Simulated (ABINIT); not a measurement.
## Run report: Al, geometry relaxation

Al (2 atoms in the cell), computed with Kohn-Sham DFT of a periodic cell, PBE, JTH PAW PBE v2.0, no spin polarisation (ABINIT 10.8.3).

The structure derives from a Materials Project entry. The input holds or restrains some coordinates.

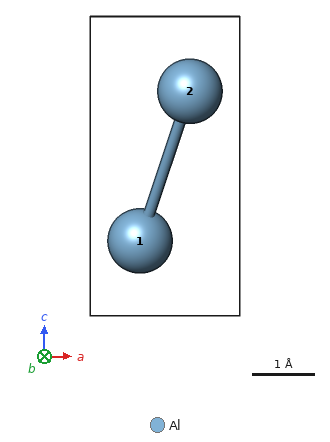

Fig. 1: The input geometry (ball-and-stick view of the cell of the calculation, along the b axis; atoms are numbered from 1 in the order of the input).

### Input file
```python
import json, os
import numpy as np
from ase.constraints import FixSymmetry
from ase.optimize import LBFGS
from ase.filters import FrechetCellFilter
from ase.units import GPa
from ase.calculators.abinit import Abinit, AbinitProfile
from ase import Atoms

atoms = Atoms(['Al', 'Al'],
              cell=[[2.8124553515, 0.0, 0.0], [-1.4062276757, 2.4356577814, 0.0], [0.0, 0.0, 4.86685]],
              scaled_positions=[[0.3333333333, 0.6666666667, 0.25], [0.6666666667, 0.3333333333, 0.75]],
              pbc=True)

profile = AbinitProfile(command='abinit', pp_paths=[os.path.abspath('pseudos')])
params = dict(
    pps='pawxml', xc='PBE',
    chksymtnons=0,
    tolsym=1e-05,
    ecut=408.1708,
    pawecutdg=816.3416,
    pawxcdev=0,
    kptopt=1,
    ngkpt=[11, 11, 6],
    nshiftk=1,
    shiftk=[0.0, 0.0, 0.0],
    ixc=11,
    nband=7,
    occopt=3,
    tsmear=0.05,
    nstep=100,
    tolvrs=1e-09,
    prtwf=0,
    prtden=0,
    ecutsm=0.5,
)

atoms.calc = Abinit(profile=profile, directory='run', **params)
atoms.set_constraint(FixSymmetry(atoms, symprec=1e-4))
opt = LBFGS(FrechetCellFilter(atoms), trajectory='opt.traj')
converged = opt.run(fmax=0.05, steps=30)
print('converged', converged)
print('cell (A)', np.round(atoms.cell[:], 5).tolist())
energy = atoms.get_potential_energy()
forces = atoms.get_forces()
stress = atoms.get_stress()
print(f'energy {energy:.6f} eV')
print('forces (eV/A)')
print(np.round(forces, 5))
print('stress (GPa, Voigt, tension positive)', np.round(stress / GPa, 4))
json.dump(dict(energy=energy, forces=forces.tolist(), stress=stress.tolist(), cell=atoms.cell.tolist(), frac=atoms.get_scaled_positions(wrap=False).tolist()), open('results.json', 'w'))
```

### File abinit.in
```
chksymtnons 0
ecut 408.1708 eV
ecutsm 0.5
ixc 11
kptopt 1
natom 2
nband 7
ngkpt
11 11 6
nshiftk 1
nsppol 1
nstep 100
occopt 3
pawecutdg 816.3416 eV
pawxcdev 0
prtden 0
prtwf 0
shiftk
0.0 0.0 0.0
tolsym 1e-05
tolvrs 1e-09
tsmear 0.05 eV
#Definition of the unit cell
acell
1.00000000000000 1.00000000000000 1.00000000000000 Angstrom
rprim
2.85624098326770 0.00000000000000 0.00000000000000
-1.42812049163385 2.47357725084007 0.00000000000000
0.00000000000000 0.00000000000000 4.71712930450505
chkprim 0 # Allow non-primitive cells
#Definition of the atom types
ntypat 1
znucl 13
#Enumerate different atomic species
typat
 1 1
pseudos "./pseudos/Al.GGA_PBE-JTH.xml"
#Definition of the atoms
xcart
-0.00000000026988 3.11625570361473 2.22852062141854
2.69875660361369 1.55812785188527 6.68556186425563
chkexit 1 # abinit.exit file in the running directory terminates after the current SCF
```

Command:
```bash
python run.py
```

### Output
```
Step          Energy          fmax
LBFGS:    0     -114.506067        0.304781
LBFGS:    1     -114.508112        0.279168
LBFGS:    2     -114.523928        0.202583
LBFGS:    3     -114.518400        0.230363
LBFGS:    4     -114.526115        0.057149
LBFGS:    5     -114.526468        0.078866
LBFGS:    6     -114.526656        0.021897
converged True
cell (A) [[2.85624, 0.0, 0.0], [-1.42812, 2.47358, 0.0], [0.0, 0.0, 4.71713]]
energy -114.526656 eV
forces (eV/A)
[[0. 0. 0.]
 [0. 0. 0.]]
stress (GPa, Voigt, tension positive) [ 0.2105  0.2105  0.1231  0.      0.     -0.    ]
```

### Trajectory as extended XYZ (Å, eV, eV/Å), 7 frames, from step=0 to step=6
```
2
Lattice="2.8125 0.0000 0.0000 -1.4062 2.4357 0.0000 0.0000 0.0000 4.8669" Properties=species:S:1:pos:R:3:forces:R:3 step=0 energy=-114.50607
Al    0.0000    1.6238    1.2167    0.0000   0.0000   0.0000
Al    1.4062    0.8119    3.6501    0.0000   0.0000   0.0000
2
Lattice="2.8158 0.0000 0.0000 -1.4079 2.4386 0.0000 0.0000 0.0000 4.8563" Properties=species:S:1:pos:R:3:forces:R:3 step=1 energy=-114.50811
Al    0.0000    1.6257    1.2141    0.0000   0.0000   0.0000
Al    1.4079    0.8129    3.6422    0.0000   0.0000   0.0000
2
Lattice="2.8442 0.0000 0.0000 -1.4221 2.4631 0.0000 0.0000 0.0000 4.7637" Properties=species:S:1:pos:R:3:forces:R:3 step=2 energy=-114.52393
Al    0.0000    1.6421    1.1909    0.0000   0.0000   0.0000
Al    1.4221    0.8210    3.5728    0.0000   0.0000   0.0000
2
Lattice="2.8888 0.0000 0.0000 -1.4444 2.5017 0.0000 0.0000 0.0000 4.6160" Properties=species:S:1:pos:R:3:forces:R:3 step=3 energy=-114.51840
Al    0.0000    1.6678    1.1540    0.0000   0.0000   0.0000
Al    1.4444    0.8339    3.4620    0.0000   0.0000   0.0000
2
Lattice="2.8630 0.0000 0.0000 -1.4315 2.4794 0.0000 0.0000 0.0000 4.6990" Properties=species:S:1:pos:R:3:forces:R:3 step=4 energy=-114.52612
Al    0.0000    1.6530    1.1747    0.0000   0.0000   0.0000
Al    1.4315    0.8265    3.5242    0.0000   0.0000   0.0000
2
Lattice="2.8515 0.0000 0.0000 -1.4257 2.4694 0.0000 0.0000 0.0000 4.7335" Properties=species:S:1:pos:R:3:forces:R:3 step=5 energy=-114.52647
Al    0.0000    1.6463    1.1834    0.0000   0.0000   0.0000
Al    1.4257    0.8231    3.5501    0.0000   0.0000   0.0000
2
Lattice="2.8562 0.0000 0.0000 -1.4281 2.4736 0.0000 0.0000 0.0000 4.7171" Properties=species:S:1:pos:R:3:forces:R:3 step=6 energy=-114.52666
Al    0.0000    1.6491    1.1793    0.0000   0.0000   0.0000
Al    1.4281    0.8245    3.5378    0.0000   0.0000   0.0000
```

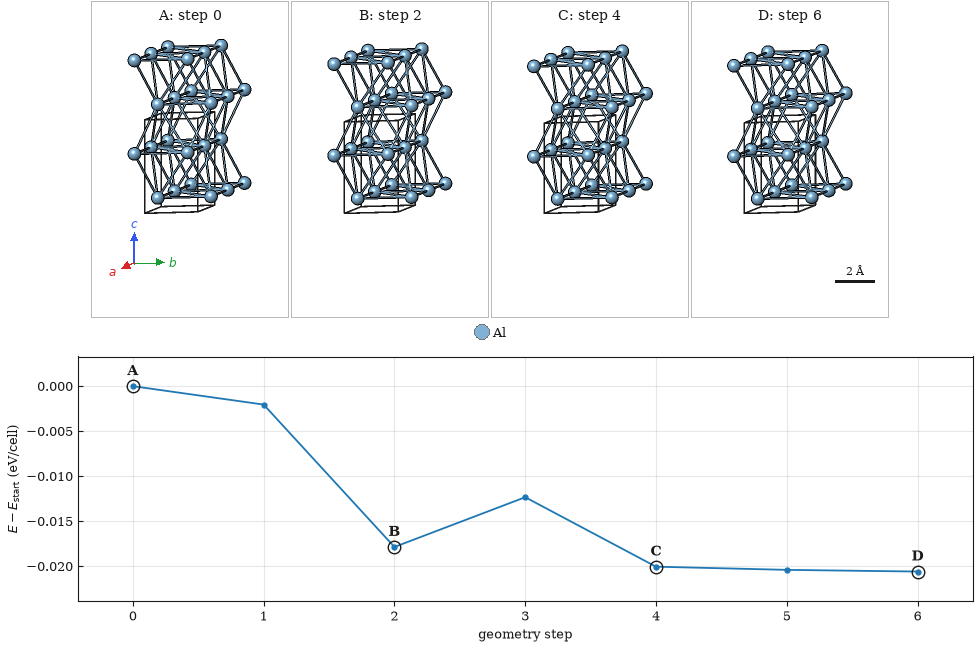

Fig. 2: Frames of the restrained relaxation (ball-and-stick view of the cell of the calculation, repeated 3 × 2 × 2, seen slightly off an axis) above the curves, on which the letters mark them (steps are counted from 0).

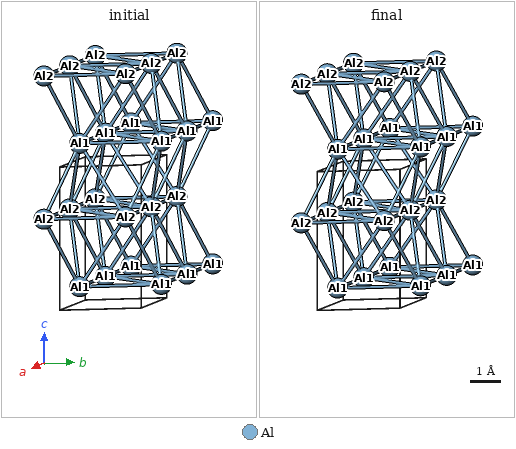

Fig. 3: Before (left) and after (right) the restrained relaxation, at one scale (ball-and-stick view of the cell of the calculation, repeated 3 × 2 × 2, seen slightly off an axis). No atom moves by more than 0.005 Å relative to the cell. The drawn cell changes at constant volume: a = b 2.812 → 2.856 Å (+1.6 %), c 4.867 → 4.717 Å (−3.1 %). Among the contacts that change: Al1–Al2 2.925 → 2.878 Å, Al1–Al1 2.812 → 2.856 Å. The space group stays P6_3/mmc (No. 194). The energy falls by 20.6 meV per cell of the calculation in 6 geometry steps. All forces vanish by symmetry, so only the cell relaxes. (Atoms are counted from 1 in the order of the input.)

### Key numbers

| quantity | value |
| --- | --- |
| outcome | converged under the restraints of the input |
| space group (tolerance 0.01 Å) | P6₃/mmc (194) |
| electrons treated | 6 |
| free energy | −114.5245 eV |
| Fermi energy | 8.725 eV |
| gap on the k-point mesh | none (metallic) |
| pressure | −0.18 GPa |
| final volume | 33.33 Å³ |
| largest force (length of the vector) at the end, held atoms and coordinates included | under 0.001 eV/Å |
| final cell | a = 2.856 Å, b = 2.856 Å, c = 4.717 Å, α = 90.00°, β = 90.00°, γ = 120.00° |
| hardware | 1 thread of Arm Neoverse V1, 24 GiB of memory available, shared host |
| wall time | 40 s |
| peak memory | 0.09 GiB |
